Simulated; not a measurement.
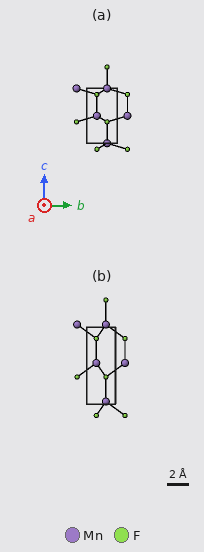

The structure of a crystal of MnF (a generated structure, set up in P6_3mc) (coarse preliminary run) before (top) and after (bottom) a relaxation, at one scale.

A ball-and-stick model of the cell of the calculation, seen along the a axis.

Case: O → F on all its sites, cell and atoms relaxed.

All numbers below come from DFT r2SCAN+U, scalar-relativistic, plane waves, PAW.

Input
```yaml
crystal:
  lattice:
    - [3.3654074233, 0.0, 0.0]
    - [-1.6827037116, 2.9145283226, 0.0]
    - [0.0, 0.0, 5.2347430213]
  atoms:
    - { symbol: Mn, position: [0.3333333333, 0.6666666667, -0.0018230057], spin: 4.42 }
    - { symbol: Mn, position: [0.6666666667, 0.3333333333, 0.4981769943], spin: 4.42 }
    - { symbol: F, position: [0.3333333333, 0.6666666667, 0.3882530057] }
    - { symbol: F, position: [0.6666666667, 0.3333333333, 0.8882530057] }
basis:
  ecutwfc: 500
kpoints:
  mp_grid: { grid: [6, 6, 4] }
hamiltonian:
  xc: r2scan
  hubbard: { sites: [{ species: Mn, l: d, u_eff: 3.9 }] }
scf:
  occupations: { method: gaussian, width: 0.1 }
output:
  forces: true
  stress: true
  eigenvalues: true
  populations: true
magnetization:
  spin_polarized: true
relax:
  adjacent_minimum: "off"
  f_tol: 0.05
  max_steps: 60
  cell: { stress_tol: 0.5 }
```

Launched with:
```bash
dft run input.yaml --threads 1 --pin off --max-ram 2560MiB --backend cpu --events-out ev --progress --plain --runs-dir out
```

### Summarise the run.

Over 13 accepted moves (16 points after the start) the energy falls by 1.578 eV per cell of the calculation. The largest force component goes from 0.048 to 0.0078 eV/Å. Pressure: 28.46 GPa at the start and 0.16 GPa at the end. The SCF was repeated 3 times at an unchanged geometry on a basis and grid sized afresh for the cell, which shifted the energy by 27.7 meV per cell of the calculation at most. The largest moves relative to the cell, 0.26 Å, are those of Mn1, Mn2, F3 and F4. F3 goes along −c. Largest moves by element: F 0.26 Å, Mn 0.26 Å. The volume changes by +24.2 %, with a = b 3.365 → 3.166 Å (−5.9 %), c 5.235 → 7.349 Å (+40.4 %). Among the contacts that change: Mn1–F3 2.042 → 2.337 Å, Mn1–F4 2.026 → 2.265 Å. Bond angles that change, for instance: Mn1–F4–Mn1 112.3° → 88.7°, F4–Mn1–F4 112.3° → 88.7°, F3–Mn1–F4 106.5° → 126.2°. The space group stays P6_3mc (No. 186).

Cost: a run of the r2SCAN+U cell relaxation behind this (4 atoms in its input) took 1.8 min on one thread of AMD EPYC 9R45 (Zen 5), with a peak memory of 0.61 GiB. The host was shared, so the time is rough. The program was a development build.
